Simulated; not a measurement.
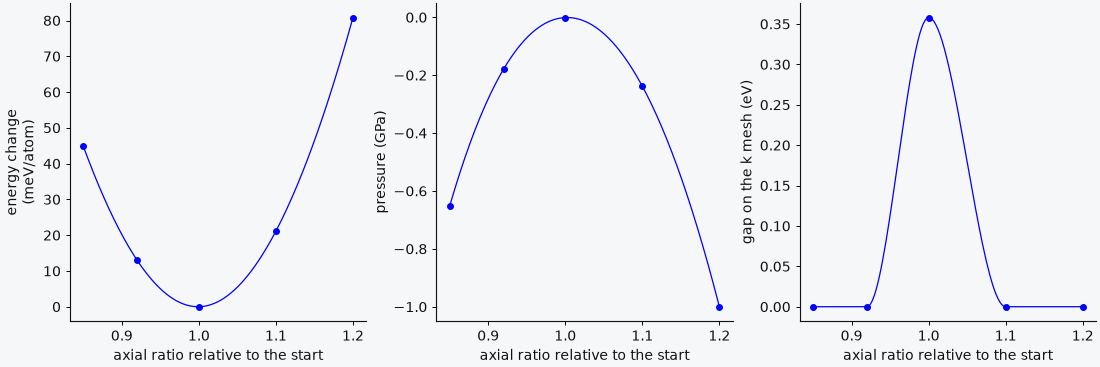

Plotted: energy change, pressure and gap on the k mesh against relative axial ratio for PbS, space group Fm-3m (No. 225).

Structure:
```
CELL_PARAMETERS angstrom
2.09757 1.21103 3.42799
-2.09757 1.21103 3.42799
0.00000 -2.42206 3.42799
ATOMIC_POSITIONS crystal
Pb 0.97799 0.97799 0.97799
S 0.47761 0.47761 0.47761
```

Calculation: deformation of a crystal at fixed volume, lengths along the axis scaled against those across it, fractional coordinates fixed, by plane-wave density functional theory with PAW datasets, free energies less that of the undisturbed cell, pressure positive in compression; scalar-relativistic. Level: PBE with D3(BJ), no spin polarisation.

```
       setting                              value
   wave cutoff                             420 eV
        k mesh                           12×12×12
   occupations                           Gaussian
smearing width                            0.03 eV
       k shift             (0, 0, 0) (mesh steps)
         start                            relaxed
          path                              axial
axis direction  (0, 0, 1) (Cartesian unit vector)
```

Q: Where is the energy change lowest, and are there other minima?

A: The lowest computed point is at relative axial ratio 1.00 (0.00 meV/atom), and no other minimum shows.

Q: Read off the course of the pressure.

A: It goes from −0.652 GPa at relative axial ratio 0.85 to −1.000 GPa at 1.20, not monotonically, with a high of −0.001 GPa at 1.00.

Q: Does the gap close anywhere in the range?

A: It is closed at 4 of the 5 points and is largest, 0.358 eV, at 1.00.

Note: gap closes along the scan on a mesh chosen for the insulator; narrow smearing for a metal; the atomic fractions, and in a volume scan the shape, are frozen while scaling, which makes layered, chain and framework solids too stiff.

Run times: 5 of the runs behind this (PBE+D3(BJ) single point; inputs of 2 atoms) needed 13 to 15 s of wall time each (median 14 s), on one thread (processor not recorded). The program was a development build.
